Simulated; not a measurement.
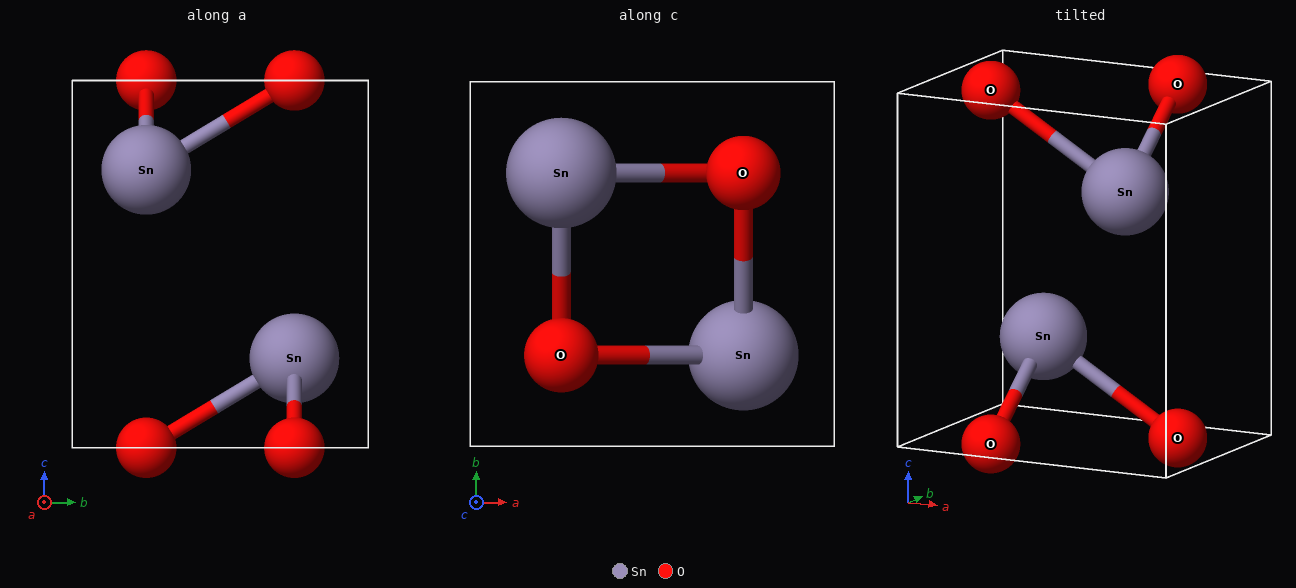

Ball-and-stick representation of a periodic structure, projected along the a axis, along the c axis and slightly off an axis. The conventional unit cell is outlined; an atom on or near a face, edge or corner is repeated at each equivalent position.

Sticks mark O–Sn up to 2.67 Å (cut-off distances).

Question: Which compound is drawn?

Answer: SnO. The cell holds 2 Sn, 2 O, counting shared atoms by their share.

Question: Which of the Bravais lattices applies?

Answer: Primitive monoclinic.

Question: State the space group and its number.

Answer: P2_1/m (No. 11), with Sn on 2e and O on 2e.

Question: In how many dimensions do the bonds extend?

Answer: The contacts within bonding distance build SnO layers parallel to (001).

Provenance: a structure as deposited in the Crystallography Open Database. The cell was then strained or its atoms displaced on purpose. An electronic-structure calculation with the program was run on it.

Cost: a run of the PBE+D3(BJ) single point behind this (4 atoms in its input) took 30 s of wall time on one thread of Arm Neoverse V2, with a peak memory of 0.73 GiB. The host was shared, and the program was a development build.
